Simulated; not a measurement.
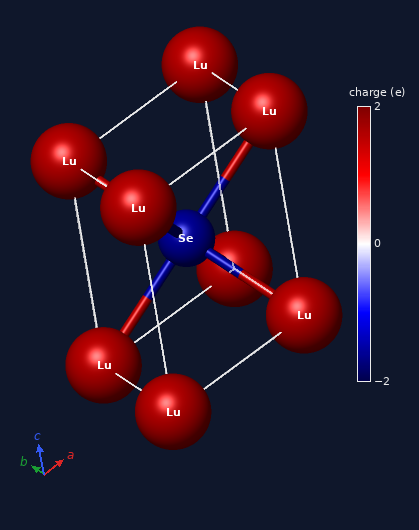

We look at a ball-and-stick model of the crystal slightly off an axis. The lines enclose the simulation cell; boundary atoms appear with their images. The atoms of this LuSe cell are coloured by their Bader charge.

Run with an electronic-structure code, DFT, PAW plane waves, PBE and these settings: a kinetic-energy cutoff of 420 eV, a 10×10×10 grid in reciprocal space, Fermi-Dirac smearing of 0.1 eV, no spin polarisation.

> Give the charges by element.

Most positive: Lu; most negative: Se. Charges: about Lu +1.6 e; Se -1.6 e.

About the cell: it is a structure as deposited in the Crystallography Open Database, scaled to 101.6 % of the listed volume, and it is unrelaxed. It was the input of a calculation with the program.

The run behind this (2 atoms in its input) took 14 s (wall time) on one thread (processor not recorded). The program was a development build.
